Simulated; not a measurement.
# What a change does: single-point calculation on AlCo$_{3}$

System: AlCo$_{3}$ (Pm-3m, 8 atoms in the cell).
Method of run 1: DFT PBEsol, scalar-relativistic, plane waves, PAW, spin-polarised.

The structure derives from a Materials Project entry. Text and figures count atoms from 1; the logs count them from 0 in places.

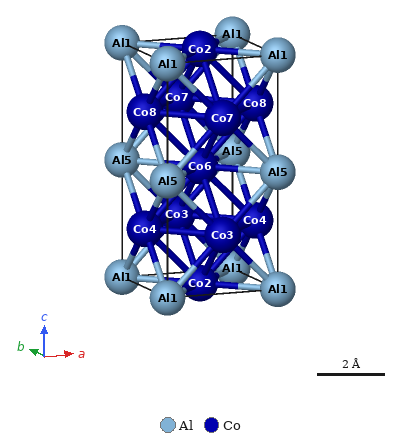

**Figure 1.** The input geometry (ball-and-stick view of the cell of the calculation, seen slightly off an axis; atoms are numbered from 1 in the order of the input). An atom can appear more than once, as a periodic image. Near neighbours in the periodic cell (some may lie outside the picture): Al has 12 Co at 2.53 Å; Co has 4 Al at 2.53 Å and 8 Co at 2.53 Å.

### The input, run 1
```yaml
crystal:
  lattice:
    - [3.574948, 0.0, 0.0]
    - [0.0, 3.574948, 0.0]
    - [0.0, 0.0, 7.149896]
  atoms:
    - { symbol: Al, position: [0.0, 0.0, 0.0] }
    - { symbol: Co, position: [0.5, 0.5, 0.0], spin: 3.0 }
    - { symbol: Co, position: [0.5, 0.0, 0.25], spin: 3.0 }
    - { symbol: Co, position: [0.0, 0.5, 0.25], spin: 3.0 }
    - { symbol: Al, position: [0.0, 0.0, 0.5] }
    - { symbol: Co, position: [0.5, 0.5, 0.5], spin: -3.0 }
    - { symbol: Co, position: [0.5, 0.0, 0.75], spin: -3.0 }
    - { symbol: Co, position: [0.0, 0.5, 0.75], spin: -3.0 }
basis:
  ecutwfc: 420
kpoints:
  mp_grid: { grid: [12, 12, 6] }
hamiltonian:
  xc: pbesol
scf:
  occupations: { method: gaussian, width: 0.1 }
  lower_state_search: "off"
output:
  forces: true
  stress: true
  eigenvalues: true
  populations: true
magnetization:
  spin_polarized: true
```

Command:
```bash
dft run input.yaml --threads 1 --pin off --max-ram 2560MiB --backend cpu --events-out ev --progress --plain --runs-dir out
```

Hardware: 1 thread of Intel Xeon @ 2.90GHz (Ice Lake), 192 GiB of memory available, shared host.

### Output, shortened to warnings, some set-up lines, iterations and results (run 1)
```
Basis set: ecut = 420 eV, 1779 PW (Γ), exchange–correlation on 48×48×96 points (8 copies of the dense FFT grid, shifted against one another)
Symmetry: 8 space group operations
k-points: 112 of 864 (time reversal used)
Initial density: superposition of atomic densities (chi_scale 0.1, normalization cell)
[...]
SCF iter   1: F=—  HF=-31606.012042 eV  |F-HF|=—  |Δ(HF+E_count)|=         —  Δρ=1.20e-1 (↑1.20e-1 ↓1.20e-1)  dr2=1.57e0  dr2_m=1.14e1  M=0.000 μB ∫|m|=11.104 μB  β_m=0.30  …
SCF iter   2: F=—  HF=-31606.761043 eV  |F-HF|=—  |Δ(HF+E_count)|=   7.49e-1  Δρ=1.01e-1 (↑1.01e-1 ↓1.01e-1)  dr2=2.24e0  dr2_m=7.98e0  M=0.000 μB ∫|m|=10.423 μB  β_m=0.65  …
SCF iter   3: F=—  HF=-31609.554620 eV  |F-HF|=—  |Δ(HF+E_count)|=    2.79e0  Δρ=1.57e-1 (↑1.57e-1 ↓1.57e-1)  dr2=4.43e1  dr2_m=8.02e0  M=0.000 μB ∫|m|=9.400 μB  β_m=0.40  …
SCF iter   4: F=—  HF=-31608.375598 eV  |F-HF|=—  |Δ(HF+E_count)|=    1.18e0  Δρ=7.00e-2 (↑7.00e-2 ↓7.00e-2)  dr2=6.17e0  dr2_m=1.96e0  M=0.000 μB ∫|m|=8.849 μB  β_m=0.44  …
SCF iter   5: F=—  HF=-31608.105835 eV  |F-HF|=—  |Δ(HF+E_count)|=   2.70e-1  Δρ=1.80e-2 (↑1.80e-2 ↓1.80e-2)  dr2=3.68e-1  dr2_m=1.79e-1  M=0.000 μB ∫|m|=6.940 μB  β_m=0.61  …
[... 10 lines ...]
SCF iter  16: F=—  HF=-31608.125246 eV  |F-HF|=—  |Δ(HF+E_count)|=   9.90e-6  Δρ=6.16e-5 (↑6.16e-5 ↓6.16e-5)  dr2=9.35e-6  dr2_m=5.35e-7  M=0.000 μB ∫|m|=5.705 μB  β_m=0.91  …
SCF iter  17: F=—  HF=-31608.125245 eV  |F-HF|=—  |Δ(HF+E_count)|=   3.05e-7  Δρ=3.51e-5 (↑3.51e-5 ↓3.51e-5)  dr2=2.99e-6  dr2_m=2.05e-7  M=0.000 μB ∫|m|=5.705 μB  β_m=0.82  …
SCF iter  18: F=—  HF=-31608.125245 eV  |F-HF|=—  |Δ(HF+E_count)|=   3.19e-8  Δρ=3.64e-5 (↑3.64e-5 ↓3.64e-5)  dr2=3.28e-6  dr2_m=2.29e-7  M=0.000 μB ∫|m|=5.706 μB  β_m=0.86  …
SCF iter  19: F=-31608.125245 eV  HF=-31608.125245 eV  |F-HF|=1.19e-8  |Δ(HF+E_count)|=   1.07e-7  Δρ=2.67e-6 (↑2.67e-6 ↓2.67e-6)  dr2=1.45e-8  dr2_m=6.21e-10  M=0.000 μB …
SCF 1 converged in 19 iterations: F = -31608.125245 eV  dr2 = 1.45e-8
SCF converged after 19 iterations
Magnetization: 0.0000 μB (54.0000 up, 54.0000 down)
Absolute magnetization: 5.7072 μB (∫|ρ↑−ρ↓|, with the PAW one-centre terms)
Spin contamination: 2.0654 ħ² per cell (⟨S²⟩ above its minimum at these occupations)
Per-site moments (μB) at R_I (Å): [(-0.008958407327694078, 1.04274636394058), (0.8069753576510238, 1.04274636394058), (0.9533632336805693, 1.0427463639405803), (0.9533632336805694, 1.0427463639405803), (0.00895840732769416, 1.0427463639405803), (-0.8069753576510238, 1.0427463639405803), …
Free energy (F): -31608.125245 eV
Harris-Foulkes:  -31608.125245 eV  (|F-HF|=1.19e-8)
Internal energy: -31608.056139 eV  (E = F + TS)
E sigma→0 (E₀):  -31608.090692 eV
Entropy (-TS):   -0.069107 eV (-8.638 meV/atom)
Fermi energy:    15.789863 eV
--- Per-component energies (eV) ---
  E_band       = -1656.380554
  E_kinetic    = 2778.959065
  E_local      = -20056.515441  (includes V_loc(G=0)·N_el)
  E_nonlocal   = 2758.114925
  E_hartree    = 8543.881936
  E_xc         = -1027.602579
  E_vxc        = -1288.344535  (∫ρ·V_xc dr)
  E_paw        = -9808.182090  (= ΣΔE_a)
  E_vpaw       = -2936.377262  (= ΣTr[D̂ρ^β])
  E_aug_tail   = 0.000337  (compensation charges beyond the density's cutoff)
  E_ewald      = -14797.881085
  E_core_change = 1.168793  (= ΣΔE_core)
  E_smearing   = -0.069107  (= −TS)
  E_closure    = -0.000000  (closes the sum)
  Σ components = -31608.125245   (vs F -31608.125245, Δ=0.00e0)
--- Forces (eV/Å), atoms counted from 1 ---
  atom   1  Al     0.00000000     0.00000000     0.00201353
  atom   2  Co    -0.00000000     0.00000000     0.32062076
  atom   3  Co     0.00000000     0.00000000    -0.16131912
  atom   4  Co     0.00000000     0.00000000    -0.16131912
  atom   5  Al     0.00000000     0.00000000     0.00201353
  atom   6  Co    -0.00000000     0.00000000     0.32062076
  atom   7  Co     0.00000000     0.00000000    -0.16131912
  atom   8  Co     0.00000000     0.00000000    -0.16131912
  max |Σ_I F_I| component: 7.91e-6 eV/Å
--- Stress (GPa, compression-positive) ---
      -11.201520       0.000000      -0.000000
        0.000000     -11.201520       0.000000
        0.000000       0.000000      -9.796997
  P = ⅓ Tr σ = -10.7333 GPa (-107.333 kbar)
--- Löwdin populations: 8 sites ---
  site symbol       q [e]    m [muB]
     0     Al      3.5540    -0.0236
     1     Co     16.6433     0.8126
     2     Co     16.6281     0.9658
     3     Co     16.6281     0.9658
     4     Al      3.5540     0.0236
     5     Co     16.6433    -0.8126
     6     Co     16.6281    -0.9658
     7     Co     16.6281    -0.9658
  spilling = 0.010120 (of n_electrons = 108.000000)
```

The input of run 2 differs as follows (lines with − go, lines with + come):
```diff
-    - [3.574948, 0.0, 0.0]
-    - [0.0, 3.574948, 0.0]
-    - [0.0, 0.0, 7.149896]
+    - [3.7777255043, 0.0, 0.0]
+    - [0.0, 3.7777255043, 0.0]
+    - [0.0, 0.0, 7.5554510085]
```

Predict how the results change.

With the same functional and potentials, run 2 lies 257.8 meV per atom higher. The pressure goes from −10.73 to −26.58 GPa. The largest force goes from 0.321 to 0.584 eV/Å. The volume per atom goes from 11.42 to 13.48 Å³. The SCF takes 20 iterations against 19. The plane waves at Γ go from 1779 to 2065.

### Output, shortened to warnings, some set-up lines, iterations and results (run 2)
```
Basis set: ecut = 420 eV, 2065 PW (Γ), exchange–correlation on 54×54×108 points (8 copies of the dense FFT grid, shifted against one another)
Symmetry: 8 space group operations
k-points: 112 of 864 (time reversal used)
Initial density: superposition of atomic densities (chi_scale 0.1, normalization cell)
[...]
SCF iter   1: F=—  HF=-31604.609340 eV  |F-HF|=—  |Δ(HF+E_count)|=         —  Δρ=9.73e-2 (↑9.73e-2 ↓9.73e-2)  dr2=1.29e0  dr2_m=9.10e0  M=0.000 μB ∫|m|=11.820 μB  β_m=0.30  …
SCF iter   2: F=—  HF=-31605.317062 eV  |F-HF|=—  |Δ(HF+E_count)|=   7.08e-1  Δρ=8.72e-2 (↑8.72e-2 ↓8.72e-2)  dr2=4.80e0  dr2_m=6.33e0  M=0.000 μB ∫|m|=11.404 μB  β_m=0.65  …
SCF iter   3: F=—  HF=-31609.666212 eV  |F-HF|=—  |Δ(HF+E_count)|=    4.35e0  Δρ=1.90e-1 (↑1.90e-1 ↓1.90e-1)  dr2=8.33e1  dr2_m=1.26e1  M=0.000 μB ∫|m|=10.675 μB  β_m=0.19  …
SCF iter   4: F=—  HF=-31605.752642 eV  |F-HF|=—  |Δ(HF+E_count)|=    3.91e0  Δρ=5.26e-2 (↑5.26e-2 ↓5.26e-2)  dr2=9.69e-1  dr2_m=2.53e0  M=0.000 μB ∫|m|=10.786 μB  β_m=0.36  …
SCF iter   5: F=—  HF=-31606.077409 eV  |F-HF|=—  |Δ(HF+E_count)|=   3.25e-1  Δρ=1.90e-2 (↑1.90e-2 ↓1.90e-2)  dr2=6.60e-1  dr2_m=2.07e-1  M=0.000 μB ∫|m|=9.287 μB  β_m=0.68  …
[... 11 lines ...]
SCF iter  17: F=—  HF=-31606.063092 eV  |F-HF|=—  |Δ(HF+E_count)|=   1.13e-7  Δρ=2.55e-5 (↑2.55e-5 ↓2.55e-5)  dr2=1.63e-6  dr2_m=1.85e-7  M=0.000 μB ∫|m|=8.866 μB  β_m=0.78  …
SCF iter  18: F=—  HF=-31606.063092 eV  |F-HF|=—  |Δ(HF+E_count)|=   5.02e-8  Δρ=1.34e-5 (↑1.34e-5 ↓1.34e-5)  dr2=4.50e-7  dr2_m=5.91e-8  M=0.000 μB ∫|m|=8.866 μB  β_m=0.89  …
SCF iter  19: F=—  HF=-31606.063092 eV  |F-HF|=—  |Δ(HF+E_count)|=   1.12e-9  Δρ=1.33e-5 (↑1.33e-5 ↓1.33e-5)  dr2=4.43e-7  dr2_m=5.88e-8  M=0.000 μB ∫|m|=8.866 μB  β_m=0.62  …
SCF iter  20: F=-31606.063092 eV  HF=-31606.063092 eV  |F-HF|=6.96e-8  |Δ(HF+E_count)|=   9.40e-9  Δρ=5.63e-6 (↑5.63e-6 ↓5.63e-6)  dr2=7.82e-8  dr2_m=1.06e-8  M=0.000 μB …
SCF 1 converged in 20 iterations: F = -31606.063092 eV  dr2 = 7.82e-8
SCF converged after 20 iterations
Magnetization: 0.0000 μB (54.0000 up, 54.0000 down)
Absolute magnetization: 8.8676 μB (∫|ρ↑−ρ↓|, with the PAW one-centre terms)
Spin contamination: 3.5452 ħ² per cell (⟨S²⟩ above its minimum at these occupations)
Per-site moments (μB) at R_I (Å): [(-0.015149739572373165, 1.1018928201328668), (1.3202724118829572, 1.1018928201328668), (1.4447767172468569, 1.1018928201328668), (1.4447767172468577, 1.1018928201328668), (0.015149739572373254, 1.1018928201328668), (-1.320272411882957, 1.1018928201328668), …
Free energy (F): -31606.063092 eV
Harris-Foulkes:  -31606.063092 eV  (|F-HF|=6.96e-8)
Internal energy: -31605.977343 eV  (E = F + TS)
E sigma→0 (E₀):  -31606.020218 eV
Entropy (-TS):   -0.085750 eV (-10.719 meV/atom)
Fermi energy:    12.988050 eV
--- Per-component energies (eV) ---
  E_band       = -1951.702101
  E_kinetic    = 2744.472081
  E_local      = -21327.356696  (includes V_loc(G=0)·N_el)
  E_nonlocal   = 2766.984389
  E_hartree    = 9034.955092
  E_xc         = -1013.582533
  E_vxc        = -1269.770728  (∫ρ·V_xc dr)
  E_paw        = -9809.045664  (= ΣΔE_a)
  E_vpaw       = -2935.949801  (= ΣTr[D̂ρ^β])
  E_aug_tail   = 0.000330  (compensation charges beyond the density's cutoff)
  E_ewald      = -14003.573136
  E_core_change = 1.168793  (= ΣΔE_core)
  E_smearing   = -0.085750  (= −TS)
  E_closure    = 0.000000  (closes the sum)
  Σ components = -31606.063092   (vs F -31606.063092, Δ=0.00e0)
--- Forces (eV/Å), atoms counted from 1 ---
  atom   1  Al    -0.00000000     0.00000000    -0.00827510
  atom   2  Co     0.00000000     0.00000000     0.58408228
  atom   3  Co    -0.00000000     0.00000000    -0.28790275
  atom   4  Co    -0.00000000    -0.00000000    -0.28790275
  atom   5  Al    -0.00000000     0.00000000    -0.00827510
  atom   6  Co     0.00000000     0.00000000     0.58408228
  atom   7  Co    -0.00000000     0.00000000    -0.28790275
  atom   8  Co    -0.00000000    -0.00000000    -0.28790275
  max |Σ_I F_I| component: 3.37e-6 eV/Å
--- Stress (GPa, compression-positive) ---
      -27.322828      -0.000000      -0.000000
       -0.000000     -27.322828      -0.000000
       -0.000000      -0.000000     -25.095907
  P = ⅓ Tr σ = -26.5805 GPa (-265.805 kbar)
--- Löwdin populations: 8 sites ---
  site symbol       q [e]    m [muB]
     0     Al      3.6713    -0.0323
     1     Co     16.5953     1.3217
     2     Co     16.5800     1.4540
     3     Co     16.5800     1.4540
     4     Al      3.6713     0.0323
     5     Co     16.5953    -1.3217
     6     Co     16.5800    -1.4540
     7     Co     16.5800    -1.4540
  spilling = 0.010618 (of n_electrons = 108.000000)
```

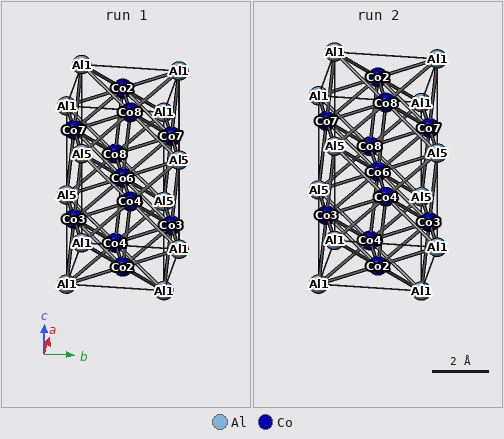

**Figure 2.** The two input geometries at one scale (ball-and-stick view of the cell of the calculation, seen at an oblique angle). No atom moves by more than 0.005 Å relative to the cell. The drawn cell changes as follows: a = b 3.575 → 3.778 Å (+5.7 %), c 7.150 → 7.555 Å (+5.7 %); the volume changes by +18.0 %. Among the contacts that change: Al1–Co2 2.528 → 2.671 Å, Co2–Co3 2.528 → 2.671 Å.

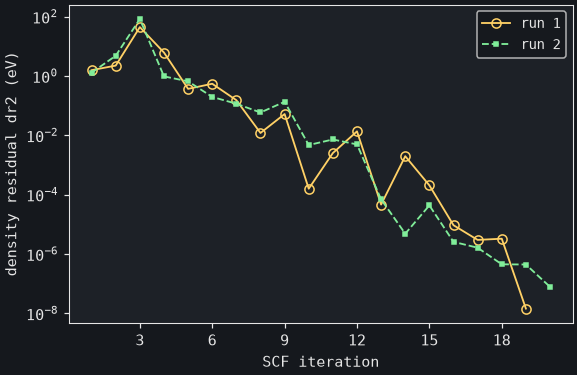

**Figure 3.** Convergence of the two runs: density residual dr2 against the SCF iteration. Run 1 takes 19 iterations in all, and run 2 takes 20.

### The two runs side by side

| quantity | run 1 | run 2 |
| --- | --- | --- |
| outcome | converged | converged |
| free energy per atom (eV) | −3951.0157 | −3950.7579 |
| energy per atom, smearing taken to zero (eV) | −3951.0113 | −3950.7525 |
| gap on the mesh (eV) | 0.00 | 0.00 |
| net moment of the cell (μB) | 0.00 | 0.00 |
| absolute moment of the cell (μB) | 5.71 | 8.87 |
| pressure (GPa) | −10.73 | −26.58 |
| volume per atom (Å³) | 11.42 | 13.48 |
| largest force (eV/Å) | 0.321 | 0.584 |
| SCF iterations | 19 | 20 |
| irreducible k-points | 112 | 112 |
| plane waves at Γ | 1779 | 2065 |
| wall time (shared host) | 2.4 min | 2.7 min |

For run 1: The cell is under a tension of 10.7 GPa at this level, so it is not at its volume of zero pressure. For run 2: The cell is under a tension of 27 GPa at this level, so it is not at its volume of zero pressure.
